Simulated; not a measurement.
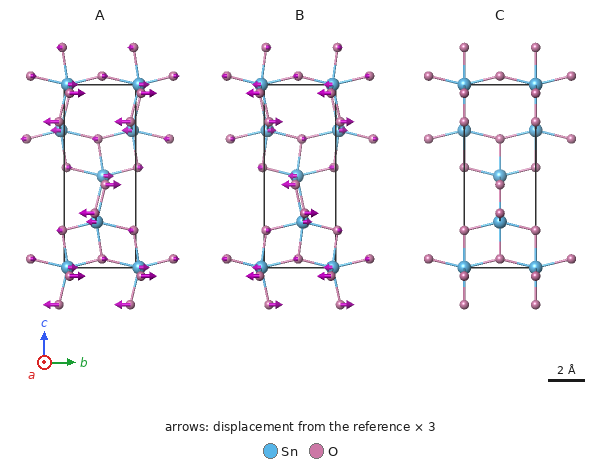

Energy scan for crystalline SnO₂ (I4_1/amd), in which a normal mode at the zone centre (one arbitrary combination within a set of 2 degenerate modes) is frozen in with the cell fixed, the amplitude being the largest displacement of an atom. A ball-and-stick model of the conventional cell (2 times the calculation's cell), seen along the a axis. Purple arrows: displacements from the reference. Lengths and directions refer to the drawn axes.

Computed with DFT LDA, scalar-relativistic, plane waves, PAW. (plane-wave cutoff 420 eV; k-point mesh 10 × 10 × 10; occupations gaussian; smearing width 0.05 eV; no spin polarisation). Energies (free energies at the smearing named) are counted from the relaxed crystal.

Order these geometries by energy, lowest first.

Lowest first: C (the amplitude 0.00 Å, 0 meV/cell), B (the amplitude 0.2625 Å, 414 meV/cell), A (the amplitude −0.30 Å, 550 meV/cell). Over the whole scan: the harmonic wavenumber of the mode is 148 cm⁻¹, a stable vibration. Of the computed points the lowest is at the amplitude 0.00 Å, 0 meV/cell. The end points stand at 550 meV/cell (−0.30 Å) and 550 meV/cell (0.30 Å). The well is symmetric. At the highest point the shortest interatomic distance is 1.96 Å, against 2.04 Å in the reference.

Wall-clock times, where recorded: LDA single point (9 runs, 6 atoms), 11 to 29 s each on 1 to 2 threads; LDA phonon run, 2.7 min on 2 threads. They ran on Intel Xeon Platinum 8375C (Ice Lake) or virtual AMD Turin (Zen 5). Each time covers all that its run computed. The hosts were shared with other jobs. The program was a development build.
